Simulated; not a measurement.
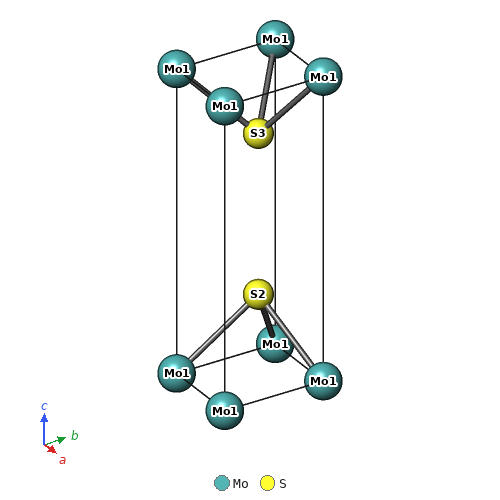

The system is MoS2 (P-6m2, No. 187; 3 atoms in the cell); the picture shows the reference structure. The energy is mapped over volume and the cell's shape. First axis: volume per atom. Second axis: c/a of the conventional cell. Nothing is relaxed (fractional coordinates fixed). The scan uses a 7 × 7 grid. Points are written as (first, second). All energies are given in meV/atom relative to the lowest grid point. Computed with an electronic-structure code, DFT PBE+D3(BJ), scalar-relativistic, plane waves, PAW. Settings: cutoff 420 eV, k-mesh 12×12×6 in the order of the run's cell vectors, gaussian smearing 0.05 eV, no spin polarisation.

Its coordinates:

```
CELL_PARAMETERS angstrom
3.14944 0.00000 0.00000
-1.57472 2.72749 0.00000
0.00000 0.00000 6.64483
ATOMIC_POSITIONS crystal
Mo 0.00000 0.00000 0.00000
S 0.33333 0.66667 0.23579
S 0.33333 0.66667 0.76421
```

Range: volume per atom from 16.74 to 21.31 Å³; c/a of the conventional cell from 1.947 to 2.286.

What landscape does the calculation give?

Answer. The lowest grid point is at (19.03 Å³, 2.110). No other kind of well shows on this grid. The highest grid point, (16.74 Å³, 1.947), lies 212 meV/atom above the lowest. Round the minimum the two coordinates are weakly coupled (coupling 0.09 in units of the two stiffnesses).

```tsv
c/a of the conventional cell ↓, volume per atom →	16.74	17.50	18.27	19.03	19.79	20.55	21.31
2.286	184	99	55	44	60	97	151
2.226	163	77	32	20	34	71	124
2.167	152	64	18	5	19	54	106
2.110	152	62	14	0	12	47	98
2.054	162	70	21	5	16	49	99
2.000	182	89	37	19	29	60	109
1.947	212	116	63	43	51	81	128
```

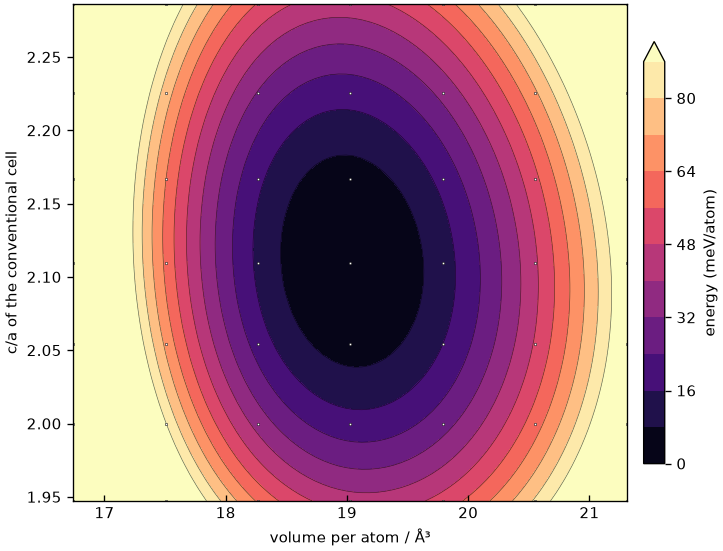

In the figure: filled contours, dots at the grid points, one colour for all values above the top of the scale. Between grid points the surface is interpolated.

Time for the 49 points that were run: 5.5 min on 1 thread of AMD EPYC 7R43 64-Core Processor (Zen 3) (shared host).
